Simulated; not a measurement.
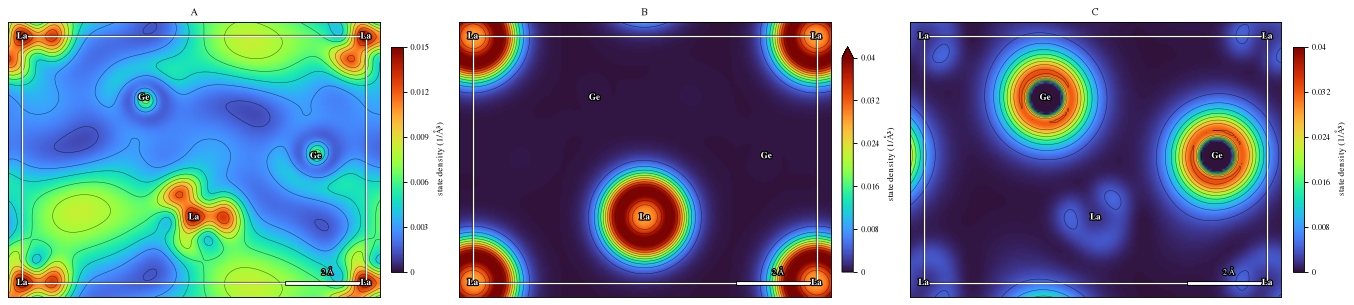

LaGe: densities of the states in three energy windows, on the (010) plane of the conventional cell.

Space group Pnma. The cell comes from a database of computed structures, not from a measurement.

Level of theory: DFT PBE, scalar-relativistic, plane waves, PAW.

In a PAW calculation such maps are meaningful between the atoms, not at the nuclei.

Q: Match the panels to the energy ranges (zero at the Fermi level): −16.9 to −16.0 eV, −10.1 to −6.0 eV and −0.25 to +0.25 eV.

A: Panel A: −0.25 to +0.25 eV, the states at the Fermi level, mainly La 5d (70 %) and Ge 4p (15 %).
Panel B: −16.9 to −16.0 eV, a separate group of bands (semicore or deep states), mainly La 5p (95 %).
Panel C: −10.1 to −6.0 eV, a separate group of bands, mainly Ge 4s (65 %), La 5d (15 %) and Ge 4p (10 %).
The characters are Löwdin shares on a minimal set of atomic orbitals. At the bottom of an sp band the diffuse p orbitals of such a set take a share of s-like charge between the atoms, so the p share there is overstated.

Time and hardware: of two timed runs behind this (inputs of 8 atoms), the shorter needed 88 s of wall time and the longer 1.8 min, on 2 threads of Arm Neoverse N1. The hosts were shared, and the program was a development build.
